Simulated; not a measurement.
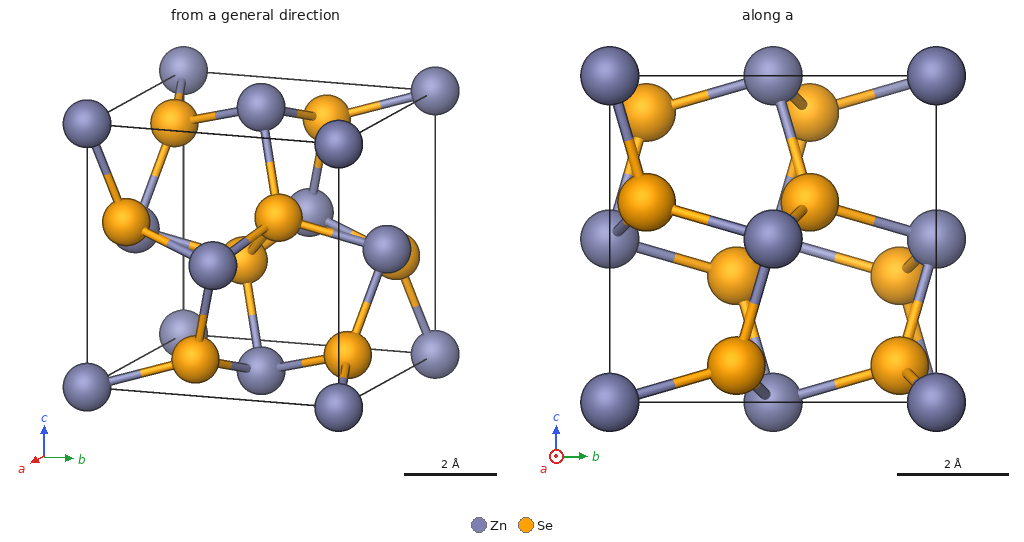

The figure gives a ball-and-stick picture of the atoms, viewed from a general direction and along the a axis. The frame is the conventional unit cell; atoms at its boundary are shown with their periodic copies.

What is the formula unit?

Answer. ZnSe2. The cell holds 4 Zn, 8 Se, counting shared atoms by their share.

Identify the Bravais lattice.

Answer. Primitive cubic.

What is the Hermann-Mauguin symbol of the space group?

Answer. Pa-3 (No. 205), with Zn on 4a and Se on 8c.

What extended units do the bonds make?

Answer. The bonds build a three-dimensional framework.

The cell started as a structure listed in the Materials Project. Earlier steps of the study, as a rule a relaxation of our own, may have changed the cell and positions, so they can lie some per cent off the listed ones. It was run through an electronic-structure code as a DFT input.

At this level of theory the run's own cell isn't at rest (compressed, at 20 GPa), so its distances can differ from those at equilibrium, the more so the softer the solid.

Cost: the run behind this (12 atoms in its input, 2 SCF iterations) took 59 s of wall time on 2 threads of Intel Xeon Platinum 8488C (Sapphire Rapids), with a peak memory of 1.2 GiB. The host was shared, and the program was a development build.
